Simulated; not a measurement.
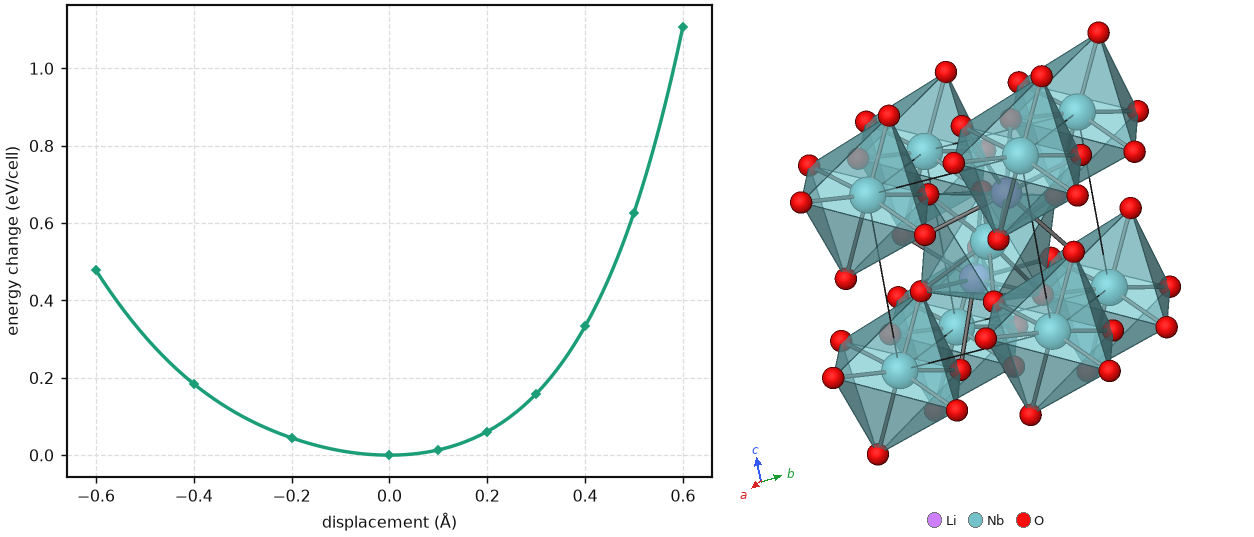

Plotted: energy change against displacement for LiNbO₃, space group R3c (No. 161). The cell is drawn beside the plot.

The given structure:
```
CELL_PARAMETERS angstrom
2.59484 1.49813 4.67218
-2.59484 1.49813 4.67218
0.00000 -2.99627 4.67218
ATOMIC_POSITIONS crystal
Li 0.28163 0.28163 0.28163
Li 0.78163 0.78163 0.78163
Nb 0.00042 0.00042 0.00042
Nb 0.50042 0.50042 0.50042
O 0.11059 0.35797 0.72107
O 0.72107 0.11059 0.35797
O 0.35797 0.72107 0.11059
O 0.22107 0.85797 0.61059
O 0.85797 0.61059 0.22107
O 0.61059 0.22107 0.85797
```

Method: one atom of a crystal moved along a line, all else fixed, by plane-wave density functional theory with PAW datasets, free energies less that of the undisturbed cell, pressure positive in compression; scalar-relativistic. Level: PBE, no spin polarisation.

- wave cutoff: 420 eV
- k mesh: 6×6×6
- occupations: Gaussian
- smearing width: 0.05 eV
- k shift: (0, 0, 0) (mesh steps)
- start: relaxed
- moved atom: 1
- direction: (0.4522, −0.8212, −0.3482) (Cartesian unit vector)

From this curve and the settings, what does the calculation give for the force along the direction (sum over moved atoms), pressure and gap on the k mesh at the same points?

The force along the direction (sum over moved atoms) falls from 2.04 eV/Å at displacement −0.6 Å to −6.05 eV/Å at 0.6 Å, and changes sign near 0.0 Å. The pressure goes from 1.924 GPa at displacement −0.6 Å to 3.923 GPa at 0.6 Å, not monotonically, with a low of 0.011 GPa at 0.0 Å. The gap on the k mesh stays open and runs from 3.465 eV at displacement −0.6 Å to 3.477 eV at 0.6 Å, with its largest value, 3.570 eV, at 0.0 Å.

| displacement (Å) | force along the direction (sum over moved atoms) (eV/Å) | pressure (GPa) | gap on the k mesh (eV) |
| --- | --- | --- | --- |
| −0.6 | 2.04 | 1.924 | 3.465 |
| −0.4 | 1.01 | 0.832 | 3.503 |
| −0.2 | 0.44 | 0.225 | 3.538 |
| 0.0 | 0.00 | 0.011 | 3.570 |
| 0.1 | −0.28 | 0.072 | 3.555 |
| 0.2 | −0.69 | 0.280 | 3.539 |
| 0.3 | −1.30 | 0.684 | 3.523 |
| 0.4 | −2.26 | 1.353 | 3.507 |
| 0.5 | −3.74 | 2.384 | 3.492 |
| 0.6 | −6.05 | 3.923 | 3.477 |

Time and hardware: 10 of the runs behind this (PBE single point; inputs of 10 atoms) took 14 to 66 s of wall time each (median 46 s), on 2 threads of Intel Xeon at 2.5 GHz (Skylake/Cascade Lake). Launch command: `dft run input.yaml --threads 2 --pin off --max-ram 5120MiB --backend cpu --events-out ev --progress --plain --runs-dir out`. The hosts were shared, so the times are rough. The program was a development build.
